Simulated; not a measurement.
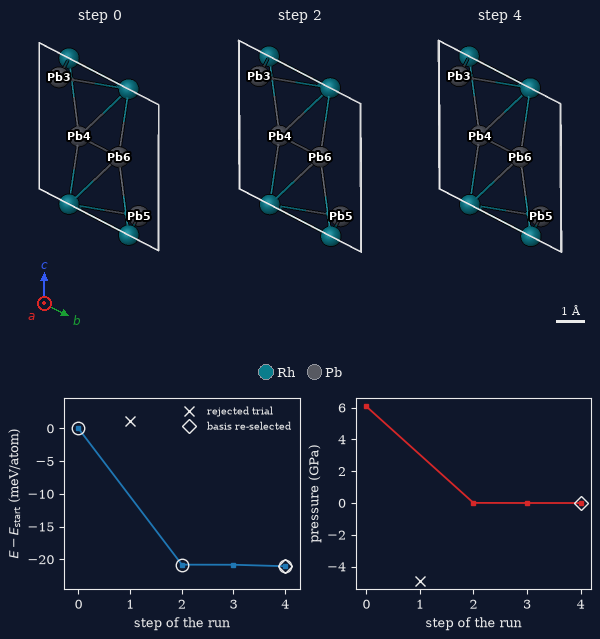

Frames of a relaxation of crystalline RhPb₂ (a generated structure, set up in I4/mcm), marked on the history of the run. Style: ball-and-stick. Shown: the cell of the calculation, along the a axis.

Case: Co → Rh, Sn → Pb on all its sites, cell and atoms relaxed.

Level of theory: DFT PBEsol, scalar-relativistic, plane waves, PAW. Set-up: plane-wave cutoff 420 eV; k-point mesh 8 × 8 × 8; occupations gaussian; smearing width 0.1 eV; no spin polarisation; cell and atoms relaxed; force threshold 0.01 eV/Å; at most 60 steps.

> Describe the path.

The energy falls by 21.0 meV per atom in 2 accepted moves (4 points after the start). Largest force component: 0.17 eV/Å at the start, 0.00039 eV/Å at the end. The pressure goes from 6.08 to 0.00 GPa. The line search rejected the trial step at point 1 of the run, counted from 0. At 1 point the geometry stayed and the basis and grid were re-selected for the new cell (energy shift of 0.2 meV per atom at most each time). The largest moves relative to the cell, 0.011 Å, are those of Pb atoms. Rh stays in place. The volume changes by +5.3 %, with a = b = c 5.455 → 5.545 Å (+1.7 %), α 105.6° → 105.9°, β 105.6° → 105.9°, γ 117.4° → 116.8°. Near-neighbour distances that change, for instance: Pb–Pb 3.234 → 3.317 Å, Rh–Rh 2.833 → 2.904 Å, Pb–Rh 2.837 → 2.886 Å, Pb–Pb 3.101 → 3.121 Å. The space group stays I4/mcm (No. 140). Cost: 2.3 min on 1 thread of Arm Neoverse V1, with other jobs on the host, peak memory 0.59 GiB. Energy changes below include the shifts from bases selected anew. From step 0 to 2: volume +5.3 %, energy −20.8 meV per atom. From step 2 to 4: energy −0.2 meV per atom.

| step | E − E(0), meV/atom | largest force component, eV/Å | pressure, GPa | volume, Å³/atom | note |
| --- | --- | --- | --- | --- | --- |
| 0 | 0.00 | 0.1734 | 6.08 | 20.521 |  |
| 1 | 1.14 | 0.1804 | -4.89 | 22.825 | rejected |
| 2 | -20.80 | 0.0008 | 0.01 | 21.602 |  |
| 3 | -20.82 | 0.0004 | 0.00 | 21.605 |  |
| 4 | -21.04 | 0.0004 | 0.00 | 21.605 | same geometry, new basis |
